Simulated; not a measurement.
System: BaHCl.

The calculation's input:

```
crystal:
  lattice:
    - [4.4034166412, 0.0, 0.0]
    - [0.0, 4.4034166412, 0.0]
    - [0.0, 0.0, 7.2239611997]
  atoms:
    - { symbol: Ba, position: [0.0, 0.5, 0.2074608208] }
    - { symbol: Ba, position: [0.5, 0.0, 0.7925391792] }
    - { symbol: H, position: [0.0, 0.0, 0.0] }
    - { symbol: H, position: [0.5, 0.5, 0.0] }
    - { symbol: Cl, position: [0.0, 0.5, 0.6543143672] }
    - { symbol: Cl, position: [0.5, 0.0, 0.3456856328] }
basis:
  ecutwfc: 500
kpoints:
  mp_grid: { grid: [6, 6, 4] }
  band_path:
    path:
      - [[0.0, 0.0, 0.0], [0.0, 0.5, 0.0], [0.5, 0.5, 0.0], [0.0, 0.0, 0.0], [0.0, 0.0, 0.5], [0.0, 0.5, 0.5], [0.5, 0.5, 0.5], [0.0, 0.0, 0.5]]
      - [[0.0, 0.5, 0.0], [0.0, 0.5, 0.5]]
      - [[0.5, 0.5, 0.0], [0.5, 0.5, 0.5]]
    npoints: 14
hamiltonian:
  xc: r2scan
scf:
  occupations: { method: gaussian, width: 0.02 }
  n_extra_bands: 15
output:
  forces: true
  stress: true
  eigenvalues: true
  populations: true
  dos: { projected: true, de: 0.02, nscf_kmesh: { grid: [9, 9, 6] } }
  bader: true
  write_density: true
  write_potential: true
  elf: true
  volumetric_format: npy
```

Run with:

```sh
dft run input.yaml --threads 1 --pin off --max-ram 2560MiB --backend cpu --events-out ev --progress --plain --runs-dir out
```

Below, planes, directions and counts refer to the conventional cell (a = 4.40 Å, b = 4.40 Å, c = 7.22 Å, α = 90.00°, β = 90.00°, γ = 90.00°).

Space group P4/nmm.

Computed with DFT r2SCAN, scalar-relativistic, plane waves, PAW.

Q: What can the converged valence pseudo-density and electron localisation function tell about the bonding?

A: Ba–H (2.66 Å): ρ at the midpoint is about 0.23 e/Å³; the ELF climbs to about 1 towards the hydrogen.
Ba–Cl (3.23 Å): ρ at the midpoint is about 0.12 e/Å³; the ELF is about 0.05 at the midpoint: an ionic contact with no shared pair.
Bader's partition of the density gives Ba +1.53, H −0.70 and Cl −0.83 e.

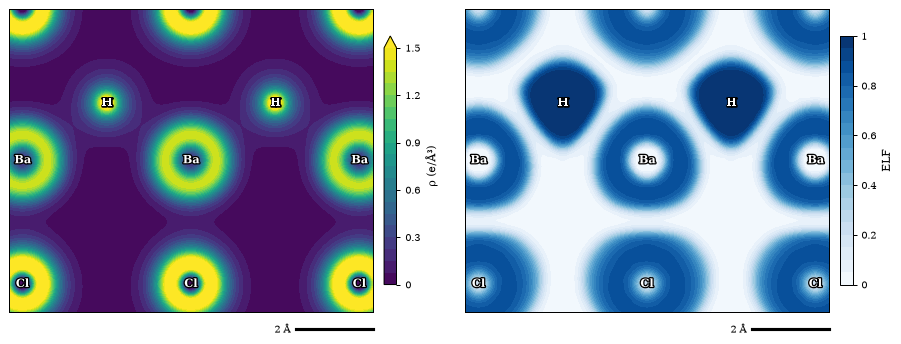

Computed valence pseudo-density and electron localisation function on the (010) plane of the conventional cell, in this order. 

Run time: the r2SCAN single point behind this (6 atoms in its input) needed 82 s on one thread of Arm Neoverse V2, with a peak memory of 0.82 GiB. The host was shared, so the time is rough. The program was a development build.
